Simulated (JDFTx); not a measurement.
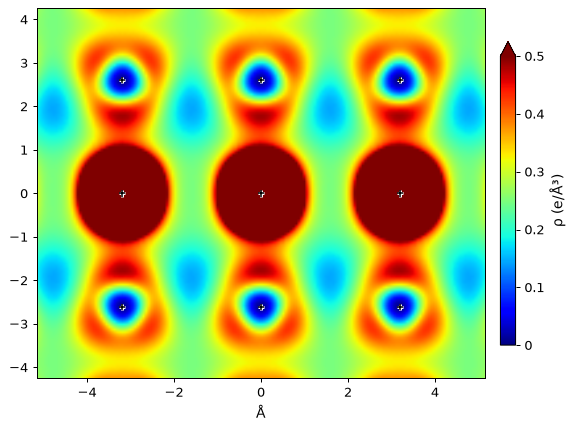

The valence pseudo-density on a plane through atoms (crosses mark nuclei in the plane).

All numbers below come from JDFTx, Kohn-Sham DFT of a periodic cell, PBEsol, PseudoDojo-SR-PBEsol-0.4.1-standard.

Candidates:
A. Ba₂CuHgO₄, a = 3.93 Å, b = 3.93 Å, c = 9.83 Å, α = 90.00°, β = 90.00°, γ = 90.00°. Space group P4/mmm; a cell that goes back to a database of computed crystals (as listed there, or changed since), not necessarily the ambient phase; not relaxed (largest force 0.6 eV/Å); computed pressure about −5 GPa in this cell.
B. CuO, a = 4.68 Å, b = 3.42 Å, c = 5.13 Å, α = 90.00°, β = 99.54°, γ = 90.00°. Space group C2/c; not relaxed (largest force 0.4 eV/Å); computed pressure about −3 GPa in this cell.
C. Si₂W, a = 3.20 Å, b = 3.20 Å, c = 7.81 Å, α = 90.00°, β = 90.00°, γ = 90.00°. Space group I4/mmm.

Question: Which system is this?

Answer: Candidate C: Si₂W on the (100) plane of the conventional cell, which holds W and Si. Si–W (2.61 Å): ρ is about 0.42 e/Å³ halfway.

Wall time of the runs: PBEsol cell relaxation (3 atoms), 5.4 min; PBEsol single point (2 runs, 4 to 8 atoms), 6.9 to 10 min each. They ran on one thread of various AMD EPYC, Arm Neoverse and Intel Xeon processors. This isn't a like-for-like benchmark. The hosts were shared with other jobs.
